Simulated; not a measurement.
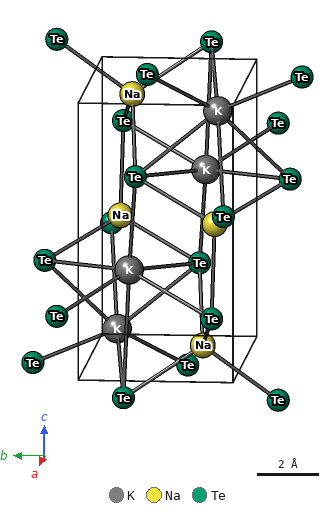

Starting structure of crystalline KNaTe (set up in Pnma). A ball-and-stick model of the cell of the calculation, seen from a free direction.

Theory: DFT PBE, scalar-relativistic, plane waves, PAW.

The input:
```yaml
crystal:
  lattice:
    - [8.58012676, 0.0, 0.0]
    - [0.0, 5.12521362, 0.0]
    - [0.0, 0.0, 9.28450871]
  atoms:
    - { symbol: K, position: [0.48603156, 0.75, 0.31419718] }
    - { symbol: K, position: [0.01396845, 0.25, 0.81419718] }
    - { symbol: K, position: [0.98603153, 0.75, 0.18580282] }
    - { symbol: K, position: [0.51396847, 0.25, 0.68580282] }
    - { symbol: Na, position: [0.64421707, 0.25, 0.07274259] }
    - { symbol: Na, position: [0.14421709, 0.25, 0.42725742] }
    - { symbol: Na, position: [0.3557829, 0.75, 0.92725742] }
    - { symbol: Na, position: [0.85578293, 0.75, 0.57274258] }
    - { symbol: Te, position: [0.77631879, 0.25, 0.39277613] }
    - { symbol: Te, position: [0.27631876, 0.25, 0.10722386] }
    - { symbol: Te, position: [0.72368121, 0.75, 0.89277613] }
    - { symbol: Te, position: [0.22368123, 0.75, 0.60722387] }
basis:
  ecutwfc: 420
kpoints:
  mp_grid: { grid: [4, 6, 4] }
hamiltonian:
  xc: pbe
scf:
  occupations: { method: gaussian, width: 0.02 }
output:
  forces: true
  stress: true
  eigenvalues: true
relax:
  adjacent_minimum: "off"
  f_tol: 0.01
  max_steps: 80
  cell: { stress_tol: 0.05 }
```

Command:
```bash
dft run input.yaml --threads 1 --pin off --max-ram 2560MiB --backend cpu --events-out ev --progress --plain --runs-dir out
```

> What does the optimiser find from here?

The largest moves relative to the cell, 0.010 Å, are those of Na5, Na6, Na7 and Na8. Na7 goes along −a. Largest moves by element: Na 0.010 Å, Te 0.009 Å, K 0.009 Å. The volume changes by +2.3 %, with a 8.580 → 8.643 Å (+0.7 %), b 5.125 → 5.155 Å (+0.6 %), c 9.285 → 9.376 Å (+1.0 %). Some distances before and after: K1–Te11 4.412 → 4.464 Å, K1–Te12 3.531 → 3.562 Å, K1–Te9 3.647 → 3.677 Å, Na5–Te10 3.173 → 3.200 Å. The space group stays Pnma (No. 62). After 3 accepted moves (4 points after the start) the energy has fallen by 1.1 meV per atom. The largest force component goes from 0.02 to 0.0021 eV/Å. The pressure goes from 0.42 to 0.00 GPa. At 1 point the geometry stayed and the basis and grid were re-selected for the new cell (energy shift of less than 0.05 meV per atom at most each time). Cost: 3.7 min on 1 thread of Intel(R) Xeon(R) 6975P-C (Granite Rapids) (shared host), peak memory 1.2 GiB.

History of the run:

```csv
step,"E − E(0), meV/atom","largest force component, eV/Å","pressure, GPa","volume, Å³/atom",note
0,0.00,0.0200,0.42,34.024,
1,-0.80,0.0104,0.18,34.439,
2,-1.01,0.0036,0.01,34.782,
3,-1.02,0.0021,0.00,34.807,
4,-1.06,0.0021,0.00,34.807,"same geometry, new basis"
```

After the run, drawn alike:

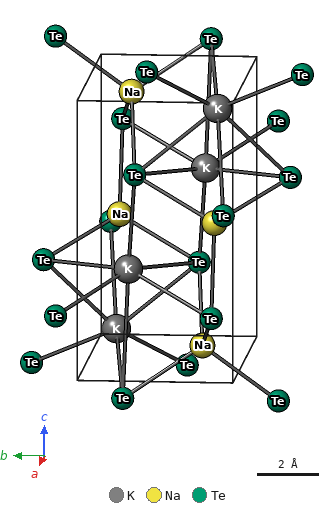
